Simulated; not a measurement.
# Geometry relaxation, with input and output: MgO (part 4 of 4)

MgO (slab, 42 atoms in the cell); DFT PBE, scalar-relativistic, plane waves, PAW, no spin polarisation; cutoff 420 eV, 2×6×1 k-mesh, Gaussian smearing of 0.05 eV. The structure derives from an entry of the Crystallography Open Database. The input holds or restrains some coordinates. It belongs to a series of runs on one base structure; here: stripe over 1.5 of 3 cells, two steps.

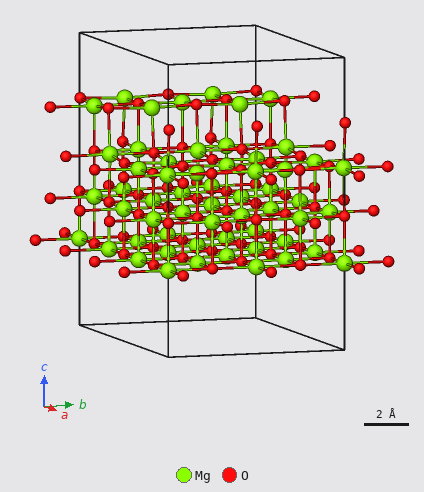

Fig. 1: The geometry at step 4 of the log (ball-and-stick view of the 1 × 2 repeat of the cell, with the vacuum cut short, seen slightly off an axis; bonded neighbours outside the cell are drawn too).

Trajectory as extended XYZ, continued
```
42
Lattice="12.7611 0.0000 0.0000 0.0000 4.2537 0.0000 0.0000 0.0000 18.3806" Properties=species:S:1:pos:R:3:forces:R:3 step=2 energy=-52368.76719
Mg    0.0000    0.0000    1.5000   -0.0199   0.0000   0.4833
O     2.1269    0.0000    1.5000    0.0000   0.0000  -0.3859
Mg   -0.0041    2.1269    3.6370    0.0531   0.0000  -0.0945
O     2.1269    2.1269    3.6438    0.0000   0.0000   0.0576
Mg    2.1269    0.0000    3.6334    0.0000   0.0000   0.1260
O    -0.0005    0.0000    3.6504    0.0166   0.0000  -0.1056
Mg    2.1269    2.1269    1.5000    0.0000   0.0000   0.4627
O     0.0000    2.1269    1.5000    0.0546   0.0000  -0.3875
Mg    4.2537    0.0000    1.5000    0.0199   0.0000   0.4833
O     6.3806    0.0000    1.5000   -0.0549   0.0000  -0.4772
Mg    4.2578    2.1269    3.6370   -0.0531   0.0000  -0.0945
O     6.3806    2.1269    3.5989   -0.0286   0.0000   0.1498
Mg    6.3844    0.0000    3.6203   -0.0546   0.0000   0.0196
O     4.2542    0.0000    3.6504   -0.0166   0.0000  -0.1056
Mg    6.3806    2.1269    1.5000    0.0214   0.0000   0.3591
O     4.2537    2.1269    1.5000   -0.0546   0.0000  -0.3875
Mg    8.5074    0.0000    1.5000    0.0000   0.0000   0.3872
O    10.6343    0.0000    1.5000    0.0549   0.0000  -0.4772
Mg    8.5074    2.1269    3.6248    0.0000   0.0000  -0.1716
O    10.6342    2.1269    3.5989    0.0286   0.0000   0.1498
Mg   10.6305    0.0000    3.6203    0.0546   0.0000   0.0196
O     8.5074    0.0000    3.6055    0.0000   0.0000  -0.0086
Mg   10.6343    2.1269    1.5000   -0.0214   0.0000   0.3591
O     8.5074    2.1269    1.5000    0.0000   0.0000  -0.4784
Mg   -0.0282    0.0000    5.8088   -0.4352   0.0000   0.3320
O     2.1269    0.0000    5.7579    0.0000   0.0000   0.0221
Mg    2.1269    2.1269    5.7820    0.0000   0.0000  -0.2207
O    -0.0311    2.1269    5.7856   -0.3107   0.0000   0.4428
Mg    4.2819    0.0000    5.8088    0.4352   0.0000   0.3320
O     6.4102    0.0000    5.7372    0.2115   0.0000  -0.1652
Mg    6.4157    2.1269    5.6863    0.3015   0.0000  -0.2647
O     4.2848    2.1269    5.7856    0.3107   0.0000   0.4428
Mg    8.5074    0.0000    5.7136    0.0000   0.0000  -0.0234
O    10.6046    0.0000    5.7372   -0.2115   0.0000  -0.1652
Mg   10.5991    2.1269    5.6863   -0.3015   0.0000  -0.2647
O     8.5074    2.1269    5.7608    0.0000   0.0000  -0.0030
Mg    0.0918    2.1269    7.8980    0.6677   0.0000  -0.1307
O     2.1269    2.1269    7.9173    0.0000   0.0000  -0.0546
Mg    2.1269    0.0000    7.8835    0.0000   0.0000  -0.0161
O     0.0391    0.0000    7.9490    0.4247   0.0000  -0.0078
Mg    4.1619    2.1269    7.8980   -0.6677   0.0000  -0.1307
O     4.2146    0.0000    7.9490   -0.4247   0.0000  -0.0078
42
Lattice="12.7611 0.0000 0.0000 0.0000 4.2537 0.0000 0.0000 0.0000 18.3806" Properties=species:S:1:pos:R:3:forces:R:3 step=3 energy=-52369.00045
Mg    0.0000    0.0000    1.5000    0.0490   0.0000   0.4951
O     2.1269    0.0000    1.5000    0.0000   0.0000  -0.2756
Mg   -0.0067    2.1269    3.6281   -0.0248   0.0000   0.1299
O     2.1269    2.1269    3.6918    0.0000   0.0000  -0.0572
Mg    2.1269    0.0000    3.6972    0.0000   0.0000  -0.0499
O    -0.0130    0.0000    3.6354    0.0896   0.0000   0.1880
Mg    2.1269    2.1269    1.5000    0.0000   0.0000   0.4897
O     0.0000    2.1269    1.5000    0.0894   0.0000  -0.3789
Mg    4.2537    0.0000    1.5000   -0.0490   0.0000   0.4951
O     6.3806    0.0000    1.5000   -0.0352   0.0000  -0.5452
Mg    4.2604    2.1269    3.6281    0.0248   0.0000   0.1299
O     6.3785    2.1269    3.5994   -0.0269   0.0000   0.0670
Mg    6.3709    0.0000    3.6106    0.0336   0.0000   0.0277
O     4.2667    0.0000    3.6354   -0.0896   0.0000   0.1880
Mg    6.3806    2.1269    1.5000   -0.0146   0.0000   0.3323
O     4.2537    2.1269    1.5000   -0.0894   0.0000  -0.3789
Mg    8.5074    0.0000    1.5000    0.0000   0.0000   0.3466
O    10.6343    0.0000    1.5000    0.0352   0.0000  -0.5452
Mg    8.5074    2.1269    3.5867    0.0000   0.0000   0.0183
O    10.6364    2.1269    3.5994    0.0269   0.0000   0.0670
Mg   10.6440    0.0000    3.6106   -0.0336   0.0000   0.0277
O     8.5074    0.0000    3.5867    0.0000   0.0000  -0.0227
Mg   10.6343    2.1269    1.5000    0.0146   0.0000   0.3323
O     8.5074    2.1269    1.5000    0.0000   0.0000  -0.5790
Mg   -0.1563    0.0000    5.9624    0.0931   0.0000  -0.2698
O     2.1269    0.0000    5.7857    0.0000   0.0000   0.0248
Mg    2.1269    2.1269    5.7778    0.0000   0.0000   0.0751
O    -0.1270    2.1269    5.8985   -0.0041   0.0000   0.0765
Mg    4.4100    0.0000    5.9624   -0.0931   0.0000  -0.2698
O     6.4636    0.0000    5.7222   -0.0309   0.0000   0.0675
Mg    6.4637    2.1269    5.6741    0.1298   0.0000  -0.1966
O     4.3807    2.1269    5.8985    0.0041   0.0000   0.0765
Mg    8.5074    0.0000    5.6901    0.0000   0.0000  -0.1199
O    10.5512    0.0000    5.7222    0.0309   0.0000   0.0675
Mg   10.5511    2.1269    5.6741   -0.1298   0.0000  -0.1966
O     8.5074    2.1269    5.7241    0.0000   0.0000   0.1302
Mg    0.1477    2.1269    7.9565    0.2848   0.0000  -0.0743
O     2.1269    2.1269    7.9142    0.0000   0.0000   0.0115
Mg    2.1269    0.0000    7.8786    0.0000   0.0000  -0.0203
O     0.1024    0.0000    8.0194   -0.0619   0.0000   0.0918
Mg    4.1060    2.1269    7.9565   -0.2848   0.0000  -0.0743
O     4.1513    0.0000    8.0194    0.0619   0.0000   0.0918
42
Lattice="12.7611 0.0000 0.0000 0.0000 4.2537 0.0000 0.0000 0.0000 18.3806" Properties=species:S:1:pos:R:3:forces:R:3 step=4 energy=-52369.01931
Mg    0.0000    0.0000    1.5000    0.0479   0.0000   0.5441
O     2.1269    0.0000    1.5000    0.0000   0.0000  -0.2879
Mg   -0.0075    2.1269    3.6533    0.0271   0.0000   0.0133
O     2.1269    2.1269    3.6719    0.0000   0.0000  -0.0151
Mg    2.1269    0.0000    3.6802    0.0000   0.0000   0.0475
O    -0.0046    0.0000    3.6728   -0.0093   0.0000  -0.1515
Mg    2.1269    2.1269    1.5000    0.0000   0.0000   0.5274
O     0.0000    2.1269    1.5000    0.0602   0.0000  -0.3279
Mg    4.2537    0.0000    1.5000   -0.0479   0.0000   0.5441
O     6.3806    0.0000    1.5000   -0.0744   0.0000  -0.5237
Mg    4.2612    2.1269    3.6533   -0.0271   0.0000   0.0133
O     6.3787    2.1269    3.5986   -0.0055   0.0000  -0.0741
Mg    6.3736    0.0000    3.6098    0.0169   0.0000   0.0683
O     4.2583    0.0000    3.6728    0.0093   0.0000  -0.1515
Mg    6.3806    2.1269    1.5000   -0.0424   0.0000   0.3438
O     4.2537    2.1269    1.5000   -0.0602   0.0000  -0.3279
Mg    8.5074    0.0000    1.5000    0.0000   0.0000   0.3328
O    10.6343    0.0000    1.5000    0.0744   0.0000  -0.5237
Mg    8.5074    2.1269    3.5822    0.0000   0.0000   0.0604
O    10.6361    2.1269    3.5986    0.0055   0.0000  -0.0741
Mg   10.6412    0.0000    3.6098   -0.0169   0.0000   0.0683
O     8.5074    0.0000    3.5808    0.0000   0.0000  -0.0549
Mg   10.6343    2.1269    1.5000    0.0424   0.0000   0.3438
O     8.5074    2.1269    1.5000    0.0000   0.0000  -0.6040
Mg   -0.1293    0.0000    5.8903   -0.0355   0.0000   0.1935
O     2.1269    0.0000    5.7713    0.0000   0.0000  -0.1091
Mg    2.1269    2.1269    5.7660    0.0000   0.0000   0.0001
O    -0.1137    2.1269    5.8703    0.0047   0.0000  -0.0929
Mg    4.3830    0.0000    5.8903    0.0355   0.0000   0.1935
O     6.4579    0.0000    5.7148    0.0428   0.0000  -0.1127
Mg    6.4732    2.1269    5.6491   -0.0291   0.0000   0.1675
O     4.3674    2.1269    5.8703   -0.0047   0.0000  -0.0929
Mg    8.5074    0.0000    5.6762    0.0000   0.0000   0.1041
O    10.5569    0.0000    5.7148   -0.0428   0.0000  -0.1127
Mg   10.5416    2.1269    5.6491    0.0291   0.0000   0.1675
O     8.5074    2.1269    5.7350    0.0000   0.0000  -0.1181
Mg    0.1861    2.1269    7.9135   -0.2658   0.0000   0.0830
O     2.1269    2.1269    7.8870    0.0000   0.0000  -0.0353
Mg    2.1269    0.0000    7.8593    0.0000   0.0000   0.0462
O     0.1025    0.0000    7.9931    0.0975   0.0000  -0.0761
Mg    4.0676    2.1269    7.9135    0.2658   0.0000   0.0830
O     4.1512    0.0000    7.9931   -0.0975   0.0000  -0.0761
42
Lattice="12.7611 0.0000 0.0000 0.0000 4.2537 0.0000 0.0000 0.0000 18.3806" Properties=species:S:1:pos:R:3:forces:R:3 step=5 energy=-52369.03353
Mg    0.0000    0.0000    1.5000    0.0460   0.0000   0.5308
O     2.1269    0.0000    1.5000    0.0000   0.0000  -0.2841
Mg   -0.0065    2.1269    3.6501    0.0026   0.0000  -0.0081
O     2.1269    2.1269    3.6762    0.0000   0.0000   0.0079
Mg    2.1269    0.0000    3.6836    0.0000   0.0000  -0.0114
O    -0.0050    0.0000    3.6602   -0.0089   0.0000  -0.0011
Mg    2.1269    2.1269    1.5000    0.0000   0.0000   0.5110
O     0.0000    2.1269    1.5000    0.0672   0.0000  -0.3338
Mg    4.2537    0.0000    1.5000   -0.0460   0.0000   0.5308
O     6.3806    0.0000    1.5000   -0.0586   0.0000  -0.5167
Mg    4.2602    2.1269    3.6501   -0.0026   0.0000  -0.0081
O     6.3779    2.1269    3.5997    0.0036   0.0000  -0.0020
Mg    6.3745    0.0000    3.6128   -0.0043   0.0000  -0.0062
O     4.2587    0.0000    3.6602    0.0089   0.0000  -0.0011
Mg    6.3806    2.1269    1.5000   -0.0410   0.0000   0.3412
O     4.2537    2.1269    1.5000   -0.0672   0.0000  -0.3338
Mg    8.5074    0.0000    1.5000    0.0000   0.0000   0.3256
O    10.6343    0.0000    1.5000    0.0586   0.0000  -0.5167
Mg    8.5074    2.1269    3.5859    0.0000   0.0000  -0.0103
O    10.6370    2.1269    3.5997   -0.0036   0.0000  -0.0020
Mg   10.6403    0.0000    3.6128    0.0043   0.0000  -0.0062
O     8.5074    0.0000    3.5809    0.0000   0.0000   0.0015
Mg   10.6343    2.1269    1.5000    0.0410   0.0000   0.3412
O     8.5074    2.1269    1.5000    0.0000   0.0000  -0.5814
Mg   -0.1366    0.0000    5.9112    0.0030   0.0000   0.0013
O     2.1269    0.0000    5.7699    0.0000   0.0000   0.0038
Mg    2.1269    2.1269    5.7689    0.0000   0.0000   0.0072
O    -0.1191    2.1269    5.8759   -0.0022   0.0000   0.0074
Mg    4.3903    0.0000    5.9112   -0.0030   0.0000   0.0013
O     6.4618    0.0000    5.7139    0.0019   0.0000   0.0026
Mg    6.4726    2.1269    5.6591   -0.0054   0.0000   0.0017
O     4.3728    2.1269    5.8759    0.0022   0.0000   0.0074
Mg    8.5074    0.0000    5.6811    0.0000   0.0000  -0.0014
O    10.5531    0.0000    5.7139   -0.0019   0.0000   0.0026
Mg   10.5422    2.1269    5.6591    0.0054   0.0000   0.0017
O     8.5074    2.1269    5.7293    0.0000   0.0000   0.0052
Mg    0.1680    2.1269    7.9274    0.0034   0.0000  -0.0073
O     2.1269    2.1269    7.8939    0.0000   0.0000  -0.0115
Mg    2.1269    0.0000    7.8625    0.0000   0.0000   0.0066
O     0.1050    0.0000    7.9965    0.0011   0.0000   0.0050
Mg    4.0857    2.1269    7.9274   -0.0034   0.0000  -0.0073
O     4.1487    0.0000    7.9965   -0.0011   0.0000   0.0050
42
Lattice="12.7611 0.0000 0.0000 0.0000 4.2537 0.0000 0.0000 0.0000 18.3806" Properties=species:S:1:pos:R:3:forces:R:3 step=6 energy=-52369.03353
Mg    0.0000    0.0000    1.5000    0.0460   0.0000   0.5309
O     2.1269    0.0000    1.5000    0.0000   0.0000  -0.2840
Mg   -0.0065    2.1269    3.6501    0.0026   0.0000  -0.0078
O     2.1269    2.1269    3.6762    0.0000   0.0000   0.0074
Mg    2.1269    0.0000    3.6836    0.0000   0.0000  -0.0112
O    -0.0050    0.0000    3.6602   -0.0089   0.0000  -0.0017
Mg    2.1269    2.1269    1.5000    0.0000   0.0000   0.5112
O     0.0000    2.1269    1.5000    0.0673   0.0000  -0.3338
Mg    4.2537    0.0000    1.5000   -0.0460   0.0000   0.5309
O     6.3806    0.0000    1.5000   -0.0586   0.0000  -0.5166
Mg    4.2602    2.1269    3.6501   -0.0026   0.0000  -0.0078
O     6.3779    2.1269    3.5997    0.0037   0.0000  -0.0024
Mg    6.3745    0.0000    3.6128   -0.0043   0.0000  -0.0060
O     4.2587    0.0000    3.6602    0.0089   0.0000  -0.0017
Mg    6.3806    2.1269    1.5000   -0.0409   0.0000   0.3413
O     4.2537    2.1269    1.5000   -0.0673   0.0000  -0.3338
Mg    8.5074    0.0000    1.5000    0.0000   0.0000   0.3257
O    10.6343    0.0000    1.5000    0.0586   0.0000  -0.5166
Mg    8.5074    2.1269    3.5859    0.0000   0.0000  -0.0101
O    10.6370    2.1269    3.5997   -0.0037   0.0000  -0.0024
Mg   10.6403    0.0000    3.6128    0.0043   0.0000  -0.0060
O     8.5074    0.0000    3.5809    0.0000   0.0000   0.0013
Mg   10.6343    2.1269    1.5000    0.0409   0.0000   0.3413
O     8.5074    2.1269    1.5000    0.0000   0.0000  -0.5814
Mg   -0.1366    0.0000    5.9112    0.0031   0.0000   0.0015
O     2.1269    0.0000    5.7699    0.0000   0.0000   0.0035
Mg    2.1269    2.1269    5.7689    0.0000   0.0000   0.0075
O    -0.1191    2.1269    5.8759   -0.0023   0.0000   0.0070
Mg    4.3903    0.0000    5.9112   -0.0031   0.0000   0.0015
O     6.4618    0.0000    5.7139    0.0020   0.0000   0.0024
Mg    6.4726    2.1269    5.6591   -0.0056   0.0000   0.0023
O     4.3728    2.1269    5.8759    0.0023   0.0000   0.0070
Mg    8.5074    0.0000    5.6811    0.0000   0.0000  -0.0012
O    10.5531    0.0000    5.7139   -0.0020   0.0000   0.0024
Mg   10.5422    2.1269    5.6591    0.0056   0.0000   0.0023
O     8.5074    2.1269    5.7293    0.0000   0.0000   0.0050
Mg    0.1680    2.1269    7.9274    0.0029   0.0000  -0.0069
O     2.1269    2.1269    7.8939    0.0000   0.0000  -0.0114
Mg    2.1269    0.0000    7.8625    0.0000   0.0000   0.0068
O     0.1050    0.0000    7.9965    0.0006   0.0000   0.0053
Mg    4.0857    2.1269    7.9274   -0.0029   0.0000  -0.0069
O     4.1487    0.0000    7.9965   -0.0006   0.0000   0.0053
```

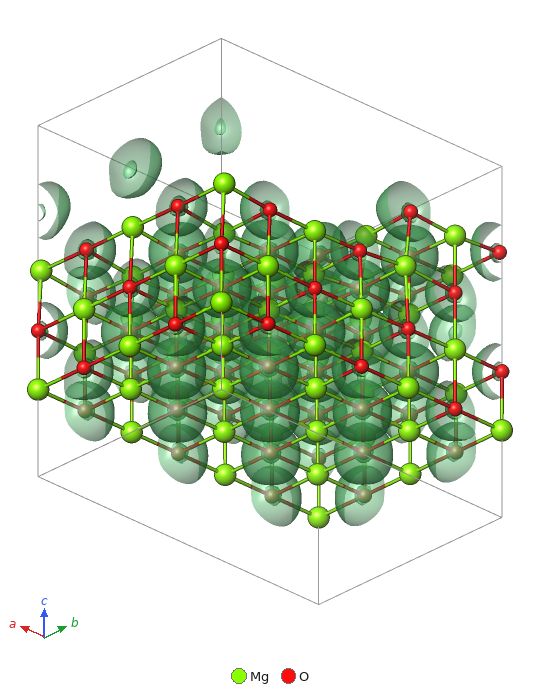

Fig. 2: Isosurface of the electron localisation function at 0.65 (green), seen at an oblique angle. Only the valence region is drawn (cores and ρ < 0.01 e/Å³ removed). Sticks mark near contacts. Profiles from the grid: Mg–O (1.96 Å): the ELF is about 0.30 at the midpoint. Mg–O (2.03 Å): the ELF is about 0.30 at the midpoint. In a PAW calculation such maps are meaningful between the atoms, not at the nuclei.

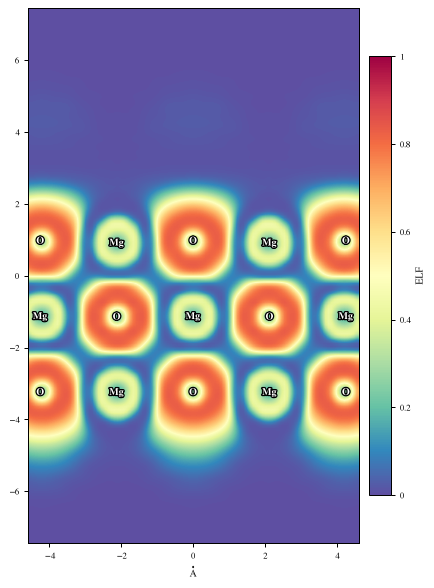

Fig. 3: Electron localisation function on the (100) plane of the calculation cell, a cut from vacuum to vacuum. The section cuts through O and Mg sites. Mg–O (2.10 Å): the ELF is about 0.30 at the midpoint (a largely ionic contact). Mg–O (2.11 Å): the ELF is about 0.35 at the midpoint.

Cost: a run of the PBE relaxation behind this (42 atoms in its input) needed 3.5 min of wall time on 4 threads of Intel Xeon Platinum 8488C (Sapphire Rapids), with a peak memory of 4.2 GiB. The command was `dft run input.yaml --threads 4 --pin off --max-ram 11264MiB --backend cpu --events-out ev --progress --plain --runs-dir out`. The host was shared, and the program was a development build.
